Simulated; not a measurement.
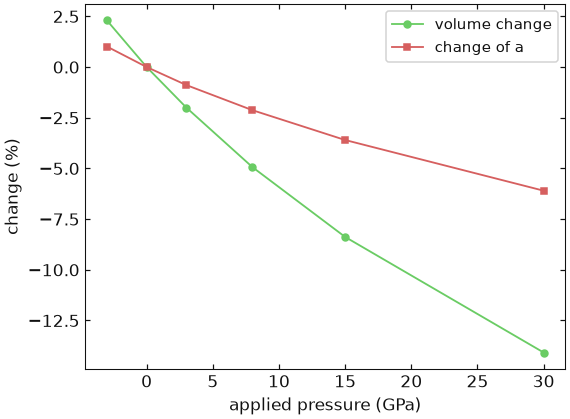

The picture above shows the volume change and change of a against applied pressure for Ti₂C, space group R-3m (No. 166).

Cell as given: a = 5.138 Å, b = 5.138 Å, c = 5.138 Å, α = 34.86°, β = 34.86°, γ = 34.86°; 3 atoms.

How it was computed, with an electronic-structure code: volume, enthalpy and cell of a crystal along a series of hydrostatic pressures at zero temperature, keeping its symmetry; changes are against the given cell; the k mesh follows the cell and the gap; plane waves with PAW datasets, Γ-centred k mesh. Level: r2SCAN, no spin polarisation.

wave cutoff 500 eV; occupations Gaussian; k mesh at zero pressure 18×18×18; smearing width at zero pressure 0.1 eV.

The change of b equals the change of a; the change of c equals the change of a.

Q: Read off the course of the volume change.

A: It falls from 2.30 % at applied pressure −3 GPa to −14.08 % at 30 GPa.

Q: How does the change of a vary with applied pressure?

A: It falls from 1.01 % at applied pressure −3 GPa to −6.10 % at 30 GPa.

Q: Is there a gap?

A: No, the levels on the k mesh show a metal at every point.

Timing: 6 timed runs behind this (inputs of 3 atoms) took 2.8 to 8.5 min of wall time each (median 3.7 min), on one thread of AMD EPYC 7571 or Arm Neoverse V2. Among them: r2SCAN cell relaxation, 8.5 min. The hosts were shared, and the program was a development build.
